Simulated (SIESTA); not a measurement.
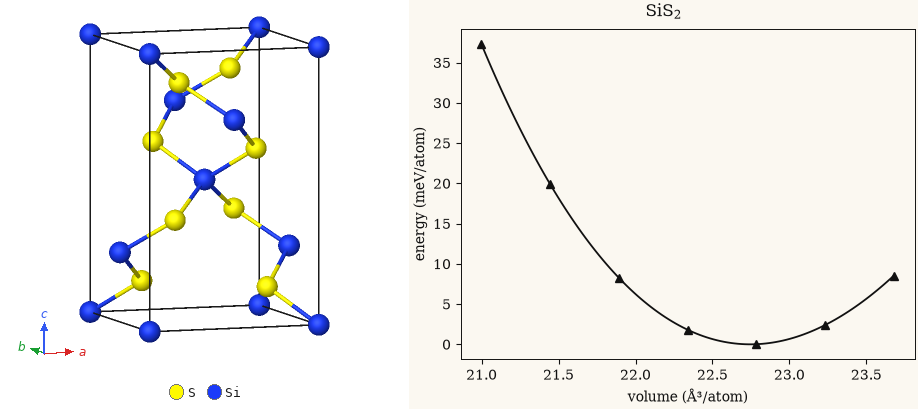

The picture above shows the energy against volume for SiS₂, space group I-42d (No. 122). The conventional cell is drawn beside the plot.

Starting cell:
```cif
data_structure
_symmetry_space_group_name_H-M 'P 1'
_symmetry_Int_Tables_number 1
_cell_length_a 5.8534
_cell_length_b 5.8534
_cell_length_c 5.8534
_cell_angle_alpha 123.298
_cell_angle_beta 123.298
_cell_angle_gamma 84.377
_cell_volume 134.03
loop_
_atom_site_label
_atom_site_type_symbol
_atom_site_fract_x
_atom_site_fract_y
_atom_site_fract_z
_atom_site_occupancy
S1 S 0.65799 0.62500 0.53299 1
S2 S 0.37500 0.90799 0.03299 1
S3 S 0.87500 0.34201 0.96701 1
S4 S 0.09201 0.12500 0.46701 1
Si1 Si 0.00000 0.00000 0.00000 1
Si2 Si 0.75000 0.25000 0.50000 1
```

Calculation (SIESTA 5.4.2): DFT in numerical atomic orbitals with pseudopotentials, no spin polarisation; energies at scaled volumes of the given cell, shape and fractions fixed, counted from the fit's minimum, third-order Birch-Murnaghan fit. Level: PBEsol.

- k mesh: 5×5×5
- occupations: Fermi–Dirac
- smearing width: 0.05 eV
- potentials: PseudoDojo 0.4 standard, converted to PSML, two zetas on semicore shells
- program settings: basis DZP, mesh cutoff 500 Ry

This calculation gives: equilibrium volume 22.75 Å³/atom and bulk modulus 77.0 GPa.

Now the level changes from PBEsol to LDA. What happens?

The equilibrium volume falls from 22.75 to 22.20 Å³/atom (−2.4 %) and the bulk modulus rises from 77.0 to 81.1 GPa (+5.3 %).

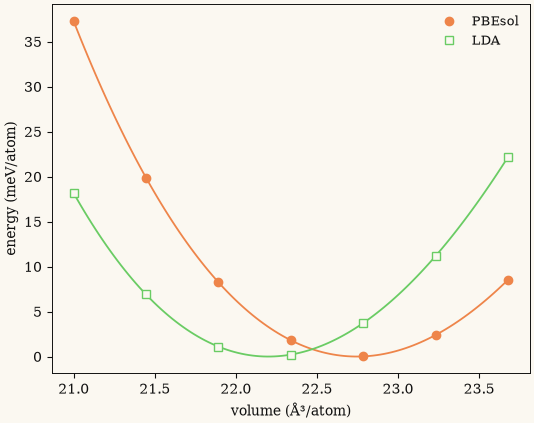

The two results together.

For both, limits of the calculation: mulliken charges of long orbitals; the atomic fractions, and in a volume scan the shape, are frozen while scaling, which makes layered, chain and framework solids too stiff.

V0 and the bulk modulus come from third-order Birch–Murnaghan fits.

Wall time of the runs with 6 atoms in the input: LDA single point (7 runs), 31 to 36 s each; PBEsol single point (7 runs), 31 to 36 s each; LDA equation of state, 3.8 min; PBEsol equation of state, 3.9 min. They ran on one thread of Arm Neoverse V2. Each time covers all that its run computed. The hosts were shared with other jobs.
